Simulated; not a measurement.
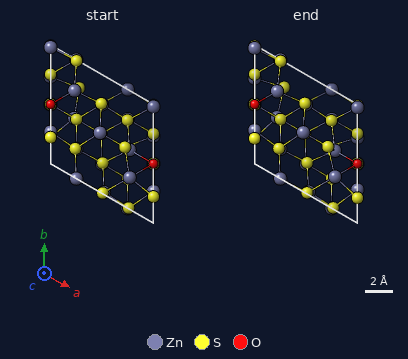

The structure of a defect cell of composition Zn16S16O (cell charge −2) before (left) and after (right) a relaxation, at one scale.

A ball-and-stick model of the cell of the calculation, seen along the c axis.

Case: O interstitial, charge -2, atoms relaxed at the host's cell.

All numbers below come from DFT PBE, scalar-relativistic, plane waves, PAW. Settings: plane-wave cutoff 420 eV; k-point mesh 2 × 2 × 2; occupations gaussian; smearing width 0.01 eV; mesh shifted by (0.5, 0.5, 0.5); no spin polarisation; atoms relaxed in a fixed cell; force threshold 0.025 eV/Å; at most 45 steps.

Q: What changed between the two?

A: After 3 accepted moves (4 points after the start) the energy has fallen by 0.365 eV per cell of the calculation. Largest force component: 0.56 eV/Å at the start, 0.012 eV/Å at the end. 1 step only repeated the SCF at the same geometry. The largest moves, 0.14 Å, are those of Zn atoms. By element the largest moves are Zn 0.14 Å, S 0.09 Å. O stays in place. The cell stays as it was. Among the contacts that change: O–Zn 2.520 → 2.378 Å, S–Zn 2.406 → 2.461 Å, S–Zn 2.286 → 2.258 Å, S–Zn 2.373 → 2.384 Å. Among the angles between lasting bonds that change: S–Zn–S 129.5° → 139.7°, Zn–S–Zn 97.9° → 91.0°, S–Zn–S 100.6° → 95.1°.

Limits of the set-up: the cell is charged, on a uniform background, and energies carry no finite-size correction.

Cost: a run of the PBE relaxation behind this (33 atoms in its input) took 70 s of wall time on 4 threads of Arm Neoverse V1, with a peak memory of 1.4 GiB. Launch command: `dft run input.yaml --threads 4 --pin off --max-ram 6144MiB --backend cpu --events-out ev --progress --plain --runs-dir out`. The machine was shared, so the time is rough. The program was a development build.
